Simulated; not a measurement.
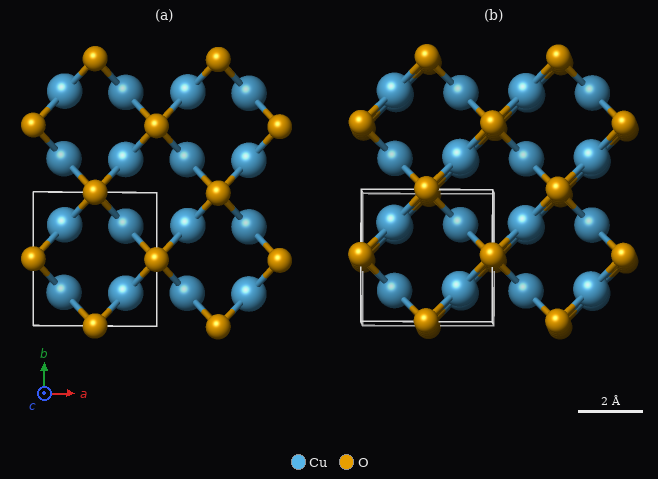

The structure of crystalline CuO (set up in P1) before (left) and after (right) a relaxation, at one scale.

A ball-and-stick model of the cell of the calculation, repeated 2 × 2 × 1 with one cell outlined, seen along the c axis.

Case: cell sheared at random, sigma 0.06, atoms nudged by 0.01 Å; relaxed back.

Level of theory: DFT PBE, scalar-relativistic, plane waves, PAW. Set-up: plane-wave cutoff 420 eV; k-point mesh 8 × 8 × 8; occupations gaussian; smearing width 0.15 eV; no spin polarisation; cell and atoms relaxed; force threshold 0.01 eV/Å; at most 80 steps.

> Summarise the run.

The run was cut off at its time limit before the program reported convergence, but its last step already meets the force threshold: the largest component is 0.00016 eV/Å against 0.01 eV/Å. The pressure is within 0.01 GPa of its target. After 7 accepted moves (9 points after the start) the energy has fallen by 28.6 meV per atom. The largest force component goes from 0.5 to 0.00016 eV/Å. The pressure goes from −2.14 to 0.00 GPa. At 2 points the geometry stayed and the basis and grid were re-selected for the new cell (energy shift of 1.4 meV per atom at most each time). The largest move relative to the cell is that of a Cu atom, 0.030 Å along [−2 −3 1]. Largest moves by element: Cu 0.030 Å, O 0.028 Å. Cell: a 3.898 → 4.159 Å (+6.7 %), b 4.234 → 4.180 Å (−1.3 %), c 5.413 → 5.152 Å (−4.8 %), α 93.0° → 90.0°, β 88.7° → 90.0°, γ 90.5° → 90.0°. Volume +0.4 %. Some distances before and after: Cu–O 2.058 → 1.958 Å, Cu–O 2.034 → 1.958 Å, Cu–O 1.910 → 1.958 Å, Cu–O 1.993 → 1.958 Å. Among the angles between lasting bonds that change: Cu–O–Cu 122.5° → 115.9°, Cu–O–Cu 122.1° → 115.9°, Cu–O–Cu 92.2° → 97.7°. Within 0.06 Å the space group is P-1 at the start and P4_2/mmc at the end; at a tighter tolerance it can be lower.

Cost: the PBE cell relaxation behind this (8 atoms in its input) was stopped at its time limit after 17 min of wall time on 2 threads of Arm Neoverse V1, with a peak memory of 1.1 GiB. Launch command: `dft run input.yaml --threads 2 --pin off --max-ram 5120MiB --backend cpu --events-out ev --progress --plain --runs-dir out`. The host was shared, so the time is rough. The program was a development build.
